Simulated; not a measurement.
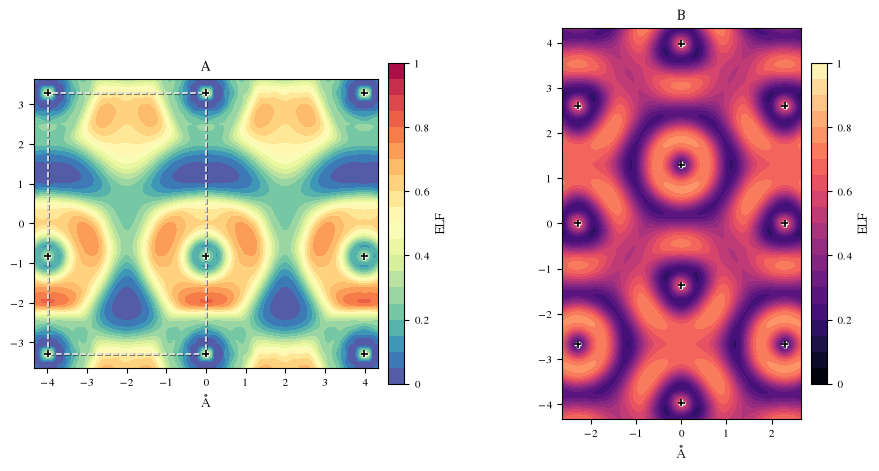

The electron localisation function of 2 systems, each on a plane through atoms (crosses mark nuclei in the plane).

Computed with DFT r2SCAN, scalar-relativistic, plane waves, PAW.

System 1: Si$_{2}$Mo, the (001) plane of the conventional cell. Space group P6₂22; a cell that goes back to a database of computed crystals (as listed there, or changed since), not necessarily the ambient phase; computed without spin polarisation.

```xyz
9
Lattice="4.5841 0.0000 0.0000 -2.2920 3.9699 0.0000 0.0000 0.0000 6.5767" Properties=species:S:1:pos:R:3 pbc="T T T"
Si   -1.1652    3.3194    5.4806
Si    1.1268    0.6506    1.0961
Si    2.2920    2.6688    3.2883
Si    3.4573    0.6506    5.4806
Si    1.1652    3.3194    1.0961
Si    0.0000    1.3011    3.2883
Mo    2.2920    0.0000    3.2883
Mo   -1.1460    1.9850    1.0961
Mo    1.1460    1.9850    5.4806
```

System 2: GaAs, the (010) plane of the conventional cell. Space group P6₃mc; a cell that goes back to a database of computed crystals (as listed there, or changed since), not necessarily the ambient phase.

```xyz
4
Lattice="3.9891 0.0000 0.0000 -1.9945 3.4546 0.0000 0.0000 0.0000 6.5763" Properties=species:S:1:pos:R:3 pbc="T T T"
Ga    0.0000    2.3031    6.5763
Ga    1.9946    1.1515    3.2881
As    0.0000    2.3031    2.4596
As    1.9946    1.1515    5.7478
```

Question: Which map belongs to which system?

Answer: Panel A is system 2, GaAs: the plane holds Ga and As. Ga–As (2.46 Å): the ELF peaks at about 0.80 between the atoms; a covalent bond. Panel B is system 1, Si$_{2}$Mo: the plane holds Si and Mo. Si–Si (2.60 Å): the ELF peaks at about 0.70 between the atoms.

Timing: of two timed runs behind this (inputs of 4 to 9 atoms), the shorter took 26 s of wall time and the longer 2.3 min, on 2 threads of Arm Neoverse V2. Of these: r2SCAN cell relaxation, 2.3 min. Launch command: `dft run input.yaml --threads 2 --pin off --max-ram 5120MiB --backend cpu --events-out ev --progress --plain --runs-dir out`. The hosts were shared, so the times are rough. The program was a development build.
